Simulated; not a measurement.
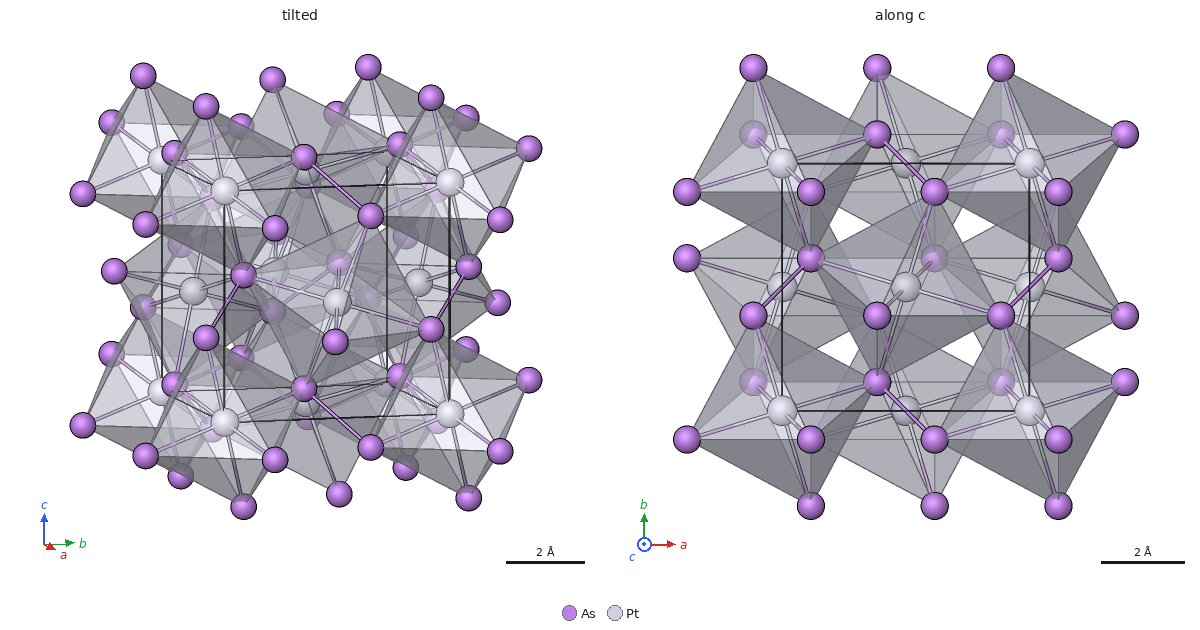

This polyhedral model is shown slightly off an axis and along the c axis. The frame is the conventional unit cell; atoms at its boundary are shown with their periodic copies. Some atoms of the next cells are drawn as well.

As2Pt, space group Pa-3 (No. 205), a = 6.01 Å, b = 6.01 Å, c = 6.01 Å, α = 90.00°, β = 90.00°, γ = 90.00°.

Level of theory and settings: DFT r2SCAN, scalar-relativistic, plane waves, PAW, a basis cut at 500 eV, a 6×6×6 sampling of the Brillouin zone, Gaussian smearing of 0.02 eV, no spin polarisation.

### Is it conducting or gapped at this level?

A semiconductor at this level, with a gap of 0.41 eV on the k-mesh (the true edges may lie between mesh points, so the gap can be somewhat smaller).

The initial geometry was a structure as deposited in the Crystallography Open Database. This is the structure after a relaxation with DFT r2SCAN, scalar-relativistic, plane waves, PAW.

The r2SCAN cell relaxation behind this (12 atoms in its input) needed 4.2 min (wall time) on one thread of Intel Xeon at 2.5 GHz (Skylake/Cascade Lake), with a peak memory of 1.1 GiB. The host was shared with other jobs. The program was a development build.
